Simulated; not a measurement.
System: Ni, space group Im-3m (No. 229).

The given structure:
```yaml
crystal:
  lattice:
    - [-1.38372, 1.38372, 1.38372]
    - [1.38372, -1.38372, 1.38372]
    - [1.38372, 1.38372, -1.38372]
  atoms:
    - { symbol: Ni, position: [0.00000, 0.00000, 0.00000] }
```

Computed with an electronic-structure code: plane-wave DFT, collinear spins; energies at scaled volumes of the given cell, shape and fractions fixed, counted from the fit's minimum, third-order Birch-Murnaghan fit. Level: PBEsol, collinear spin.

- k mesh: 13×13×13
- occupations: Fermi–Dirac
- smearing width: 0.05 eV
- potentials: built-in PAW
- wave cutoff: 420 eV
- density cutoff: 1680 eV

What does the calculation give for the energy and pressure against volume? The volume takes the values 9.96, 10.17, 10.39, 10.60, 10.81, 11.02, 11.23 Å³/atom.

A third-order Birch–Murnaghan fit gives V0 = 10.48 Å³/atom, B0 = 220 GPa and B′ = 4.6. The energy is 19.20 meV/atom at volume 9.96 Å³/atom and 32.85 meV/atom at 11.23 Å³/atom; the lowest computed point is at volume 10.39 Å³/atom (0.57 meV/atom), and no other minimum shows. The pressure falls from 12.43 GPa at volume 9.96 Å³/atom to −13.03 GPa at 11.23 Å³/atom, and changes sign near 10.48 Å³/atom.

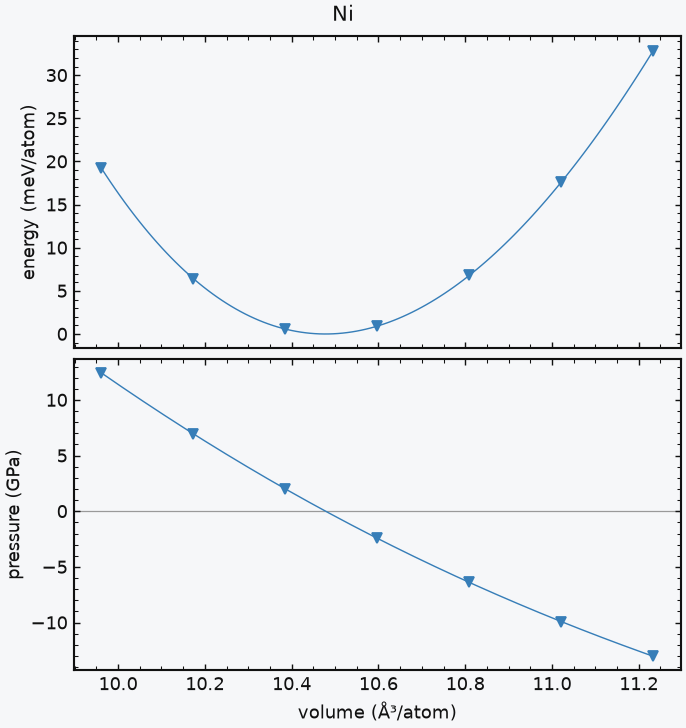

Timing: a run of the PBEsol equation of state behind this took 70 s of wall time on 2 threads of Intel Xeon at 2.5 GHz (Skylake/Cascade Lake). The host was shared, and the program was a development build.
